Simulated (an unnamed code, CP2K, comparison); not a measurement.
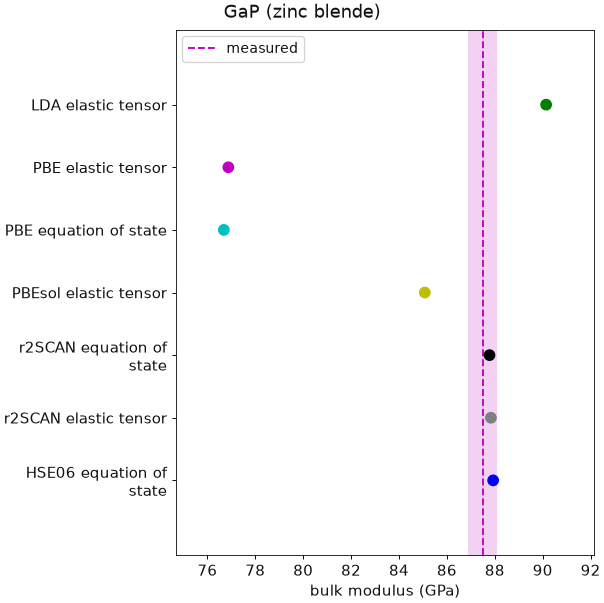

The plot gives the computed bulk modulus by several levels of theory beside the measured value for GaP (zinc blende), space group F-43m (No. 216). The band shows the stated uncertainty of the measurement.

Cell as given: a = 3.854 Å, b = 3.854 Å, c = 3.854 Å, α = 60.00°, β = 60.00°, γ = 60.00°; 2 atoms.

Computed with the unnamed code: density functional and related methods for the ideal system with static nuclei, beside a published experiment.

The measurement: single-crystal XRD in diamond anvil cell; single-crystal wafer fragment in neon medium.

Settings: LDA elastic tensor: 420 eV, k mesh 8×8×8, own relaxed cell; PBE elastic tensor: 420 eV, k mesh 8×8×8, own relaxed cell; PBE equation of state: 420 eV, k mesh 8×8×8; PBEsol elastic tensor: 420 eV, k mesh 8×8×8, own relaxed cell; r2SCAN equation of state: 500 eV, k mesh 8×8×8; r2SCAN elastic tensor: 500 eV, k mesh 8×8×8, own relaxed cell; HSE06 equation of state: 420 eV, k mesh 6×6×6.

Where a cell is printed it is the start; the values come from the cell relaxed at the level named.

Q: What is the measured value?

A: The measured value is 87.5 ± 0.6 GPa.

Q: Which level comes nearest, and how far is each from the measurement?

A: Within the uncertainty of the measurement: r2SCAN equation of state; r2SCAN elastic tensor; HSE06 equation of state. From nearest to farthest: r2SCAN equation of state 87.78 (+0.3 %); r2SCAN elastic tensor 87.84 (+0.4 %); HSE06 equation of state 87.93 (+0.5 %); PBEsol elastic tensor 85.08 (−2.8 %); LDA elastic tensor 90.14 (+3.0 %); PBE elastic tensor 76.88 (−12 %); PBE equation of state 76.69 (−12 %) (values in GPa).

Keep in mind: about the measurement: Equation-of-state fit to 14 points with K' fixed at the literature value 4.5; about the measurement and the calculation: same quantity of the same zinc blende phase; room-temperature isothermal fit with K' fixed at 4.5 beside the static value; runs made as convergence tests (coarser mesh, lower cutoff, thinner slab) are left out here.

Notes kept with the whole set of runs made for this paper; some concern runs or levels that aren't shown here:
- Warning in the output of PBE, cutoff lowered to 240 eV elastic on 8×8×8: Warning: basis.ecutwfc = 240 eV is below the records' recommended 420 eV, and the density's cutoff is lower with it unless basis.ecutrho_ratio is high enough to keep the records' density cutoff: compare with a run at a higher cutoff
- Levels with a program named in square brackets are cheap methods (force fields, semi-empirical and tight-binding models, small bases), run as shipped; force fields were fitted by their makers to measured properties of such substances, so their agreement is no prediction.
- The PBE, cutoff lowered to 240 eV energy-volume fit is poor and is not used.
- The levels marked 'coarse k mesh' or 'cutoff lowered' are unconverged on purpose, to show what the saving costs.
- The runs used are flagged as follows: the cutoff lies below the one recommended for the datasets (PBE, cutoff lowered to 240 eV elastic on 8×8×8).

Time and hardware (inputs of 2 atoms): LDA cell relaxation in the unnamed code, 1.9 s on one thread; PBE cell relaxation in the unnamed code (3 runs), 1.6 to 28 s each on one thread; HSE06 cell relaxation in the unnamed code, 18 s on 4 threads; LDA elastic-constant run in the unnamed code, 30 s on one thread; PBEsol elastic-constant run in the unnamed code, 1.8 min on one thread. Some hosts were shared with other jobs. The unnamed code was a development build.
